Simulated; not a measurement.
## Field-gradient calculation of WSi2

- system: WSi2 (I4/mmm, 3 atoms in the cell)
- method: DFT, PBEsol, PAW with the program's default frozen-core files, scalar-relativistic, no spin polarisation

The structure derives from an entry of the Crystallography Open Database. It belongs to a series of runs on one base structure; here: shortest bond scaled by 1, PAW files.

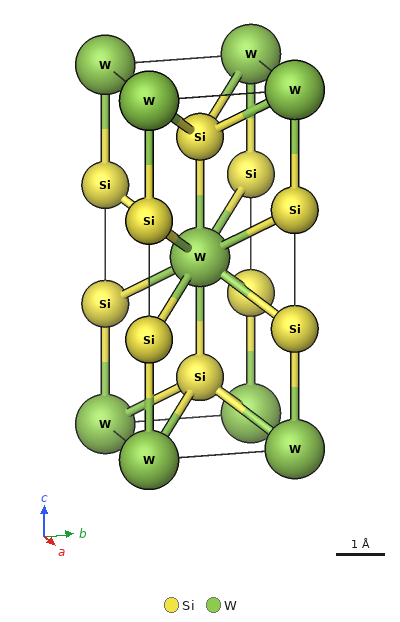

*The structure as given in the input (ball-and-stick view of the cell 2 times as large as that of the calculation, set on its symmetry axes, seen slightly off an axis).*

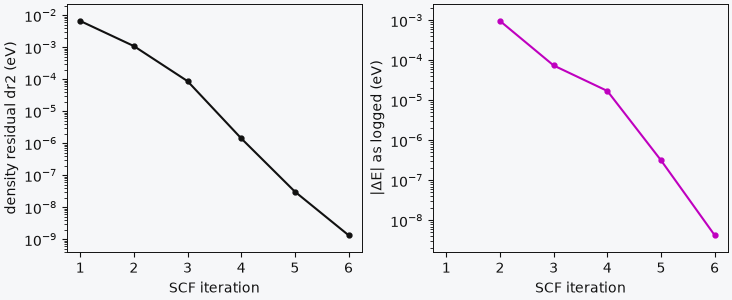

*Convergence of the self-consistent field: density residual dr2 and size of the energy change against the SCF iteration.*

The residual falls at every step.

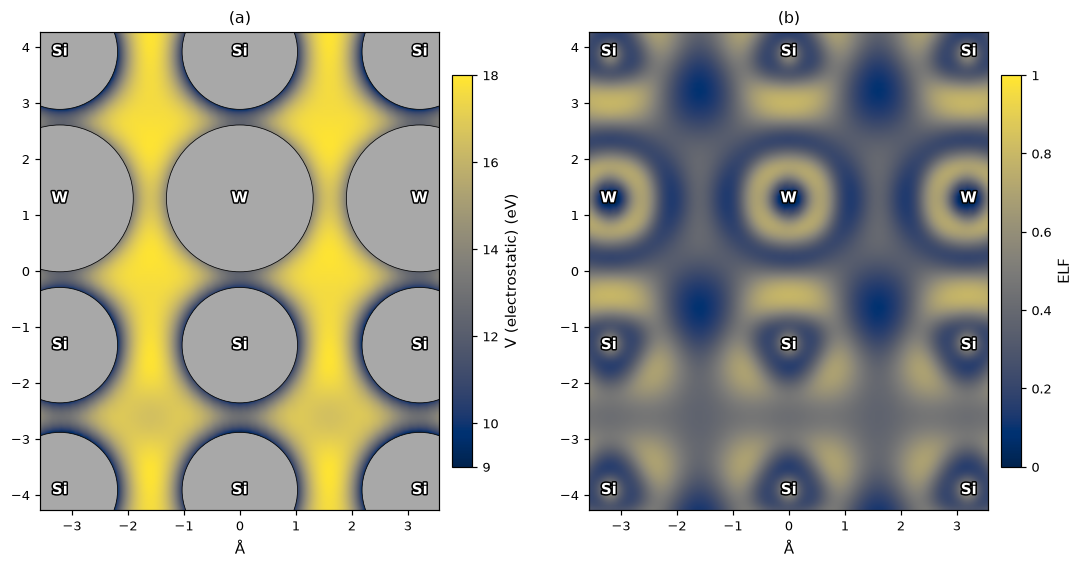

*(a) electrostatic potential (local pseudopotential plus Hartree) felt by an electron; (b) ELF on the (100) plane of the conventional cell. Grey discs, where drawn, cover atomic cores.*

The plane passes through Si and W nuclei. Si–W (2.62 Å): the ELF is about 0.45 at the midpoint. The strong features right at W lie inside the PAW spheres (semicore, d or f shells) and say nothing about bonding. Outside the cores the potential energy rises away from the atoms and is highest about 1.6 Å from the nearest atoms; outside the discs it spans about 8 eV, and its zero is arbitrary. The plotted fields are those of the smooth pseudo-waves, so they aren't physical inside the PAW spheres.

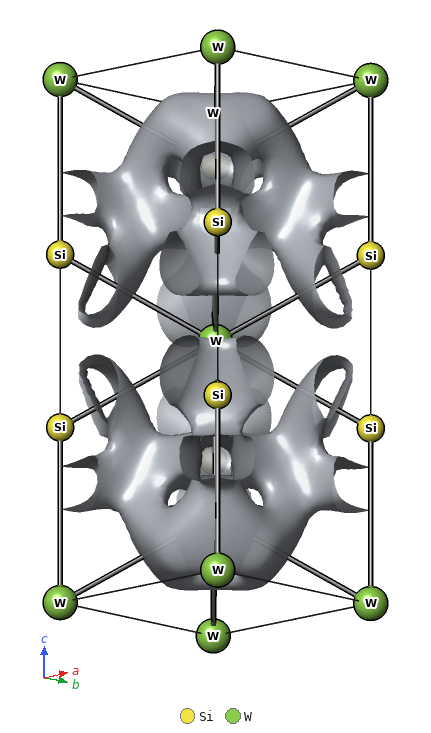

*Isosurface of the ELF at 0.55 (grey), seen at an oblique angle. Core shells and regions of very low density are left out. Sticks mark near contacts. The outline is the cell set on symmetry axes.*

The ELF exceeds this value in sheets that run through the cell in two directions, counted in one cell of 6 atoms. Along the contacts the grid gives the following. Si–W (2.62 Å): the ELF is about 0.45 at the midpoint.

These pictures come from the run below.

**The input**
```yaml
crystal:
  lattice:
    - [-1.6069, 1.6069, 3.91495]
    - [1.6069, -1.6069, 3.91495]
    - [1.6069, 1.6069, -3.91495]
  atoms:
    - { symbol: Si, position: [0.3347, 0.3347, 0.0] }
    - { symbol: Si, position: [0.6653, 0.6653, 0.0] }
    - { symbol: W, position: [0.0, 0.0, 0.0] }
kpoints:
  mp_grid: { grid: [13, 13, 13] }
scf:
  occupations: { method: fermi_dirac, width: 0.05 }
hamiltonian:
  xc: pbesol
  pseudopotentials: { kind: paw }
output:
  forces: true
  stress: true
  eigenvalues: true
  efg: { contact_densities: true }
  populations: true
  write_density: true
  write_potential: true
  elf: true
  volumetric_format: npy
```

Command:
```bash
dft run input.yaml --threads 1 --pin off --max-ram 3072MiB --backend cpu --events-out ev --progress --plain --runs-dir out
```

**Output**
```
W: output.efg is read without spin–orbit coupling, which moves field gradients at and beside such atoms by some per cent and up to a factor of two; PAW files take it under magnetization.noncollinear and magnetization.spin_orbit
Engine: dft, aarch64-unknown-linux-gnu
Pseudopotentials: kind: paw
Pseudopotential: Si, paw, valence charge 4, recommended cutoff 420 eV (normal), Si.paw
Pseudopotential: W, paw, valence charge 14, recommended cutoff 420 eV (normal), W.paw
Functional definition: PBEsol
  exchange = pbesol_x
  correlation = pbesol_c
Crystal: 3 atoms, lattice volume = 40.436 Å³
Basis set: ecut = 420 eV, 793 PW (Γ), exchange–correlation on 64×64×64 points (8 copies of the dense FFT grid, shifted against one another)
Bands: 15, of which v1, the nominal top of the filled ones, is band 11 counted from 1 (10 counted from 0)
Symmetry: 16 space group operations
Space group: I4/mmm (ITA 139), of the structure as read, at distance tolerance 3.4e-5 Å
k-points: 196 of 2197
Non-local potential: Si, projectors of the file, l = 0: 2, l = 1: 2, l = 2: 2
Non-local potential: W, projectors of the file, l = 0: 3, l = 1: 2, l = 2: 2, l = 3: 1
PAW form: soft (Blöchl's): semilocal exchange-correlation on the pseudo side does not see the compensation charge
PAW frozen core: Si, regenerated for the run's functional, and the local potential with it (the file was generated under x = pbe(κ = 0.804, μ = 0.2195149727645171), c = pbe(β = 0.06672455060314922))
PAW frozen core: W, regenerated for the run's functional, and the local potential with it (the file was generated under x = pbe(κ = 0.804, μ = 0.2195149727645171), c = pbe(β = 0.06672455060314922))
PAW one-centre angular grid: Si, 110 points (default); XC on 64 Gauss nodes
PAW one-centre angular grid: W, 590 points (default); XC on 64 Gauss nodes
Initial density: superposition of atomic densities (neutral atoms: chi_scale 0, normalization atom), corrected by the library's trained network
Initial wavefunctions: pseudopotential atomic-orbital guess
Functional: x = pbesol(κ = 0.804, μ = 0.12345679012345678), c = pbesol(β = 0.046)
SCF iter   1: F=—  HF=-11500.896305 eV  |F-HF|=—  |Δ(HF+E_count)|=         —  Δρ=4.47e-3  dr2=6.64e-3  ethr=1.77e-3  ⟨swp⟩=5.4  Hψ=17220  notcnv=0
preconditioner: auto → Kerker (q_TF=auto, 2.465 Å⁻¹)  [metal: Δε(μ)=0.079 eV  Ē_g=8.107 eV  σ=0.050 eV  W_gap=0.37  n_scr=10 (ndim 8)  ℏωp=21.8 eV  f_vac=0.000  D(μ)=0.18/eV (n_scr^D=0)]
SCF iter   2: F=—  HF=-11500.895340 eV  |F-HF|=—  |Δ(HF+E_count)|=   9.65e-4  Δρ=2.31e-3  dr2=1.09e-3  ethr=3.02e-5  ⟨swp⟩=1.0  Hψ=4517  notcnv=0
SCF iter   3: F=—  HF=-11500.895266 eV  |F-HF|=—  |Δ(HF+E_count)|=   7.44e-5  Δρ=6.12e-4  dr2=8.75e-5  ethr=4.96e-6  ⟨swp⟩=1.9  Hψ=4056  notcnv=0
SCF iter   4: F=—  HF=-11500.895249 eV  |F-HF|=—  |Δ(HF+E_count)|=   1.72e-5  Δρ=6.29e-5  dr2=1.43e-6  ethr=3.98e-7  ⟨swp⟩=2.6  Hψ=4364  notcnv=0
iter 5 did not close the SCF: its close was put off for the readings that it lacked (scf_convergence_deferred on its scf_iter line)
SCF iter   5: F=-11500.895248 eV  HF=-11500.895248 eV  |F-HF|=1.09e-8  |Δ(HF+E_count)|=   3.18e-7  Δρ=9.17e-6  dr2=3.10e-8  ethr=6.51e-9  ⟨swp⟩=2.3  Hψ=4166  notcnv=0
SCF iter   6: F=-11500.895248 eV  HF=-11500.895248 eV  |F-HF|=8.62e-10  |Δ(HF+E_count)|=   4.27e-9  Δρ=1.59e-6  dr2=1.35e-9  ethr=1.41e-10  ⟨swp⟩=5.7  Hψ=16171  notcnv=0
SCF 1 converged in 6 iterations: F = -11500.895248 eV  dr2 = 1.35e-9
  greatest PAW one-centre occupation: 1.000 electrons in one spin orbital (limit 2), on the W atom at site 2 (counted from 0), in its partial waves of l = 0
SCF converged after 6 iterations
Free energy (F): -11500.895248 eV
Harris-Foulkes:  -11500.895248 eV  (|F-HF|=8.62e-10)
Internal energy: -11500.893619 eV  (E = F + TS)
E sigma→0 (E₀):  -11500.894434 eV
Entropy (-TS):   -0.001629 eV (-0.543 meV/atom)
Fermi energy:    16.652558 eV
--- Per-component energies (eV) ---
  E_band       = -82.357409
  E_kinetic    = 541.552448
  E_local      = -950.080120  (includes V_loc(G=0)·N_el)
  E_nonlocal   = 53.462792
  E_hartree    = 372.163840
  E_xc         = -379.532085
  E_vxc        = -338.843866  (∫ρ·V_xc dr)
  E_paw        = -9434.262713  (= ΣΔE_a)
  E_vpaw       = -132.777354  (= ΣTr[D̂ρ^β])
  E_aug_tail   = -0.000069  (compensation charges beyond the density's cutoff)
  E_ewald      = -1704.482625
  E_core_change = 0.284913  (= ΣΔE_core)
  E_smearing   = -0.001629  (= −TS)
  E_closure    = 0.000000  (closes the sum)
  Σ components = -11500.895248   (vs F -11500.895248, Δ=0.00e0)
--- Forces (eV/Å), atoms counted from 1 ---
  atom   1  Si     0.00000000     0.00000000    -0.01194853
  atom   2  Si    -0.00000000     0.00000000     0.01194853
  atom   3  W     -0.00000000     0.00000000    -0.00000000
  max |Σ_I F_I| component: 2.78e-17 eV/Å
--- Stress (GPa, compression-positive) ---
       -2.143410       0.000000       0.000000
        0.000000      -2.143410       0.000000
       -0.000000      -0.000000      -1.628125
  P = ⅓ Tr σ = -1.9716 GPa (-19.716 kbar)
--- PAW observables at the nuclei: V_zz in 10²¹ V/m², potentials from the cell's mean, atoms counted from 1 ---
  atom   1  Si V_zz =    -0.925448   η = 0.0000   by run symmetry: allowed
            electrostatic potential = -1370.395928 V   contact ρ = 12760.856191 e/Å³
  atom   2  Si V_zz =    -0.925448   η = 0.0000   by run symmetry: allowed
            electrostatic potential = -1370.395928 V   contact ρ = 12760.856191 e/Å³
  atom   3  W  V_zz =   -16.957959   η = 0.0000   by run symmetry: allowed
            electrostatic potential = -14813.148956 V   contact ρ = 8810836.614020 e/Å³
--- Band table (eV; the first three rows and the last of 196) ---
  k-point 0: bands = ["-57.1135", "-21.4118", "-21.3872", "-21.3872", "2.5723", "9.7789", "12.9194", "13.2787", "13.7958", "13.7958", "17.2407", "19.4015", "19.5504", "19.7230", "19.7230"]
  k-point 1: bands = ["-57.1126", "-21.4094", "-21.3996", "-21.3981", "2.7644", "9.9530", "12.3497", "13.3201", "13.3234", "14.3915", "16.3366", "19.1495", "19.8623", "19.8884", "20.0951"]
  k-point 2: bands = ["-57.1102", "-21.4327", "-21.4279", "-21.4029", "3.3238", "10.4086", "11.6794", "12.3368", "13.4702", "14.7082", "14.9199", "19.0622", "20.1790", "20.2317", "20.8113"]
  k-point 195: bands = ["-57.1129", "-21.4274", "-21.4012", "-21.3873", "4.9139", "5.7210", "12.6165", "13.8018", "15.6130", "15.9570", "15.9811", "16.1602", "17.5887", "21.3381", "21.7624"]
--- Löwdin populations: 3 sites ---
  site symbol       q [e]
     0     Si      3.9196
     1     Si      3.9196
     2      W     13.9241
  spilling = 0.010760 (of n_electrons = 22.000000)
```

**File populations.tsv**
```
# site	symbol	l	j	q
# orbitals = lowdin
# n_electrons = 22.000000
# spilling = 0.010760
0	Si	0_3S	-	1.185409
0	Si	1_3P	-	2.734186
1	Si	0_3S	-	1.185409
1	Si	1_3P	-	2.734186
2	W	0_5S	-	1.942409
2	W	0_6S	-	0.520085
2	W	1_5P	-	5.985063
2	W	2_5D	-	5.476533
```

**File rho_z.tsv**
```
# z_ang	rho[e/angstrom^3]
# format = dft-planar-average/11
# lattice	-1.606900000	1.606900000	3.914950000
# lattice	1.606900000	-1.606900000	3.914950000
# lattice	1.606900000	1.606900000	-3.914950000
# sites	3
# site	14	0.000000000	0.000000000	2.620667530
# site	14	0.000000000	0.000000000	5.209232470
# site	74	0.000000000	0.000000000	0.000000000
0.000000	8.168927e-1
0.141460	8.132397e-1
0.282919	8.015808e-1
0.424379	7.802598e-1
0.565839	7.477563e-1
0.707298	7.038492e-1
0.848758	6.502730e-1
0.990217	5.905872e-1
1.131677	5.293782e-1
1.273137	4.711946e-1
1.414596	4.196521e-1
1.556056	3.769711e-1
1.697516	3.439541e-1
1.838975	3.202550e-1
1.980435	3.047941e-1
2.121895	2.962435e-1
2.263354	2.935302e-1
2.404814	2.962435e-1
2.546273	3.047941e-1
2.687733	3.202550e-1
2.829193	3.439541e-1
2.970652	3.769711e-1
3.112112	4.196521e-1
3.253572	4.711946e-1
3.395031	5.293782e-1
3.536491	5.905872e-1
3.677951	6.502730e-1
3.819410	7.038492e-1
3.960870	7.477563e-1
4.102329	7.802598e-1
4.243789	8.015808e-1
4.385249	8.132397e-1
```

**File v_z.tsv**
```
# z_ang	v_es[eV]	v_tot[eV]
# format = dft-planar-average/11
# xc	pbesol
# density_cutoff_ev	1680
# datasets	Si=:simpson_from_first_knot:soft:shift=-540422	W=:simpson_from_first_knot:soft:shift=-887417
# lattice	-1.606900000	1.606900000	3.914950000
# lattice	1.606900000	-1.606900000	3.914950000
# lattice	1.606900000	1.606900000	-3.914950000
# sites	3
# site	14	0.000000000	0.000000000	2.620667530
# site	14	0.000000000	0.000000000	5.209232470
# site	74	0.000000000	0.000000000	0.000000000
0.000000	-5.055198e0	-1.992354e1
0.141460	-4.857814e0	-1.967989e1
0.282919	-4.271647e0	-1.895677e1
0.424379	-3.315124e0	-1.777657e1
0.565839	-2.019535e0	-1.617477e1
0.707298	-4.289654e-1	-1.420309e1
0.848758	1.400484e0	-1.193682e1
0.990217	3.399950e0	-9.480282e0
1.131677	5.484851e0	-6.960956e0
1.273137	7.551715e0	-4.513447e0
1.414596	9.482987e0	-2.261819e0
1.556056	1.116649e1	-3.075952e-1
1.697516	1.252710e1	1.281646e0
1.838975	1.354793e1	2.482849e0
1.980435	1.425493e1	3.311810e0
2.121895	1.467081e1	3.792293e0
2.263354	1.480647e1	3.947105e0
2.404814	1.467081e1	3.792293e0
2.546273	1.425493e1	3.311810e0
2.687733	1.354793e1	2.482849e0
2.829193	1.252710e1	1.281646e0
2.970652	1.116649e1	-3.075952e-1
3.112112	9.482987e0	-2.261819e0
3.253572	7.551715e0	-4.513447e0
3.395031	5.484851e0	-6.960956e0
3.536491	3.399950e0	-9.480282e0
3.677951	1.400484e0	-1.193682e1
3.819410	-4.289654e-1	-1.420309e1
3.960870	-2.019535e0	-1.617477e1
4.102329	-3.315124e0	-1.777657e1
4.243789	-4.271647e0	-1.895677e1
4.385249	-4.857814e0	-1.967989e1
```

**Results in brief**

- outcome: converged
- space group (tolerance 0.01 Å): I4/mmm (139)
- electrons treated: 22
- free energy: −11500.8952 eV
- Fermi energy: 16.653 eV
- pressure: −1.97 GPa
- field gradient V_zz (10²¹ V/m²): Si −0.93, Si −0.93, W −16.96
- largest force (length of the vector): 0.012 eV/Å
- hardware: 1 thread of Arm Neoverse V1, 24 GiB of memory available, shared host
- wall time: 11 s
- peak memory: 0.46 GiB

**Notes**

The program warns: the field gradients leave out spin–orbit coupling. Spin–orbit coupling is left out, which matters for W.
